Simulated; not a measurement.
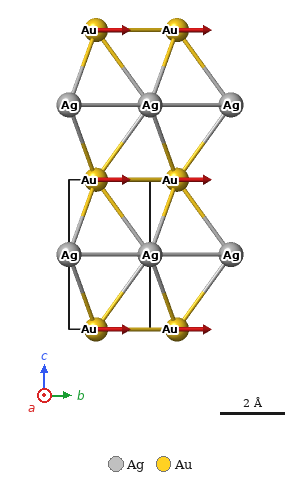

Energy scan for solid AgAu (P-6m2), in which the whole Au sublattice is shifted rigidly, along Cartesian [0 1 0], all else fixed. The picture shows the reference cell. The red arrows give the direction of positive displacement. A ball-and-stick model of the cell of the calculation, repeated 2 × 2 × 2 with one cell outlined, seen along the a axis.

Computed with DFT LDA, scalar-relativistic, plane waves, PAW. Settings: plane-wave cutoff 420 eV; k-point mesh 18 × 18 × 10; occupations gaussian; smearing width 0.15 eV; no spin polarisation. Energies (free energies at the smearing named) are counted from the cell as listed in its source, which wasn't relaxed.

```xyz
2
Lattice="2.9352 0.0000 0.0000 -1.4676 2.5419 0.0000 0.0000 0.0000 4.6969" Properties=species:S:1:pos:R:3 pbc="T T T"
Ag    0.0000    0.0000    2.3485
Au    1.4676    0.8473    0.0000
```

Give the energy at each point (the displacement: −0.100, −0.050, 0.000, 0.025, 0.075 Å).

```tsv
displacement (Å)	energy change (meV/cell)
−0.100	3.77
−0.050	1.00
0.000	0.00
0.025	0.27
0.075	2.60
```

Of the computed points the lowest is at the displacement 0.00 Å, 0.00 meV/cell. A fit over the points gives a curvature at zero of about 0.85 eV/Å² per cell. At the highest point the shortest interatomic distance is 2.87 Å, against 2.90 Å in the reference. The distortion takes the space group from P-6m2 to Amm2.

The computed profile:

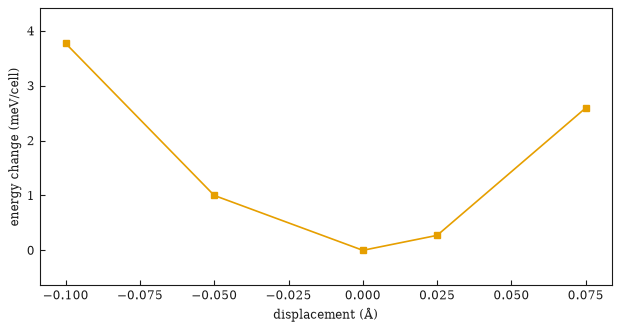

Time and hardware: 5 of the runs behind this (LDA single point; inputs of 2 atoms) took 15 to 39 s of wall time each (median 38 s), on one thread (processor not recorded). Launch command: `dft run input.yaml --threads 1 --pin off --max-ram 1228MiB --backend cpu --events-out ev --progress --plain --runs-dir out`. The program was a development build.
